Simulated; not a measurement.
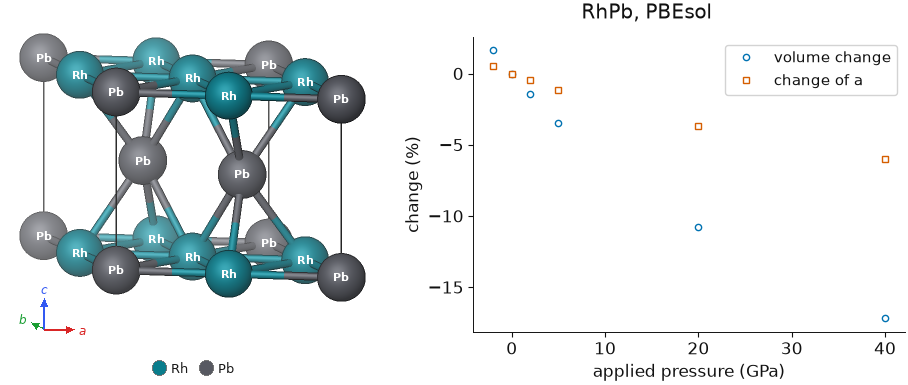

The figure shows the volume change and change of a against applied pressure for RhPb, space group P6/mmm (No. 191). The conventional cell is drawn beside the plot.

Cell as given: a = 5.663 Å, b = 5.663 Å, c = 4.443 Å, α = 90.00°, β = 90.00°, γ = 120.00°; 6 atoms.

Method: volume, enthalpy and cell of a crystal along a series of hydrostatic pressures at zero temperature, keeping its symmetry; changes are against the given cell; the k mesh follows the cell and the gap; plane waves with PAW datasets, Γ-centred k mesh. Level: PBEsol, no spin polarisation.

```
                        setting     value
                    wave cutoff    420 eV
                    occupations  Gaussian
        k mesh at zero pressure     6×6×8
smearing width at zero pressure    0.1 eV
```

The change of b equals the change of a.

The point at applied pressure 10 GPa is left out of the plot. What does the calculation give there?

```
applied pressure (GPa)  volume change (%)  change of a (%)
                    10              -6.31            -2.11
```

Timing: 7 timed runs behind this (inputs of 6 atoms) took 34 s to 2.3 min of wall time each (median 52 s), on 1 to 2 threads of Arm Neoverse V2. Among them: PBEsol cell relaxation, 34 s on 2 threads. The hosts were shared, and the program was a development build.
